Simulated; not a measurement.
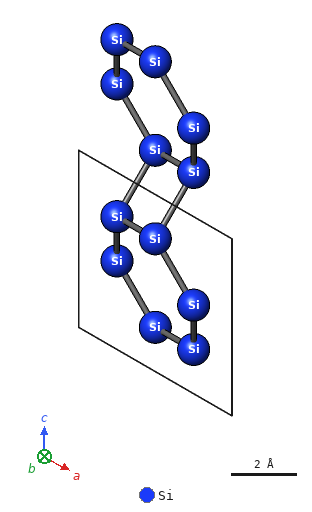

This is the input geometry for a relaxation of a crystal of Si (built on the database_229 type). A ball-and-stick model of the cell of the calculation, repeated 1 × 1 × 2 with one cell outlined, seen along the b axis.

Case: structure listed in a database for this formula (Im-3m, No. 229).

All numbers below come from DFT PBE, scalar-relativistic, plane waves, PAW.

The input:
```yaml
crystal:
  lattice:
    - [-3.33608319, 3.33608319, 3.33608319]
    - [3.33608319, -3.33608319, 3.33608319]
    - [3.33608319, 3.33608319, -3.33608319]
  atoms:
    - { symbol: Si, position: [0.75, 0.25, 0.5] }
    - { symbol: Si, position: [0.75, 0.5, 0.25] }
    - { symbol: Si, position: [0.5, 0.25, 0.75] }
    - { symbol: Si, position: [0.25, 0.5, 0.75] }
    - { symbol: Si, position: [0.25, 0.75, 0.5] }
    - { symbol: Si, position: [0.5, 0.75, 0.25] }
basis:
  ecutwfc: 420
kpoints:
  mp_grid: { grid: [8, 8, 8] }
hamiltonian:
  xc: pbe
scf:
  occupations: { method: gaussian, width: 0.01 }
output:
  forces: true
  stress: true
  eigenvalues: true
relax:
  adjacent_minimum: "off"
  f_tol: 0.01
  max_steps: 80
  cell: { stress_tol: 0.05 }
```

Where does the relaxation end?

After 2 accepted moves (3 points after the start) the energy has fallen by 25.0 meV per cell of the calculation. All forces vanish by symmetry, so only the cell relaxes. The pressure goes from 1.97 to 0.03 GPa. At 1 point the geometry stayed and the basis and grid were re-selected for the new cell (energy shift of 0.5 meV per cell of the calculation at most each time). No atom moves by more than 0.005 Å relative to the cell. The volume changes by +2.8 %, with a = b = c 5.778 → 5.831 Å (+0.9 %). Among the contacts that change: Si1–Si2 2.359 → 2.380 Å. The space group stays Im-3m (No. 229). The run took about 7 core-seconds on a shared host.

The end point in the same view:

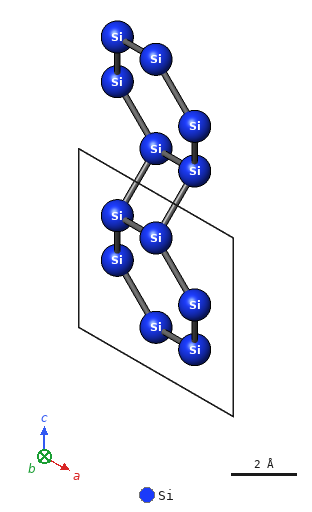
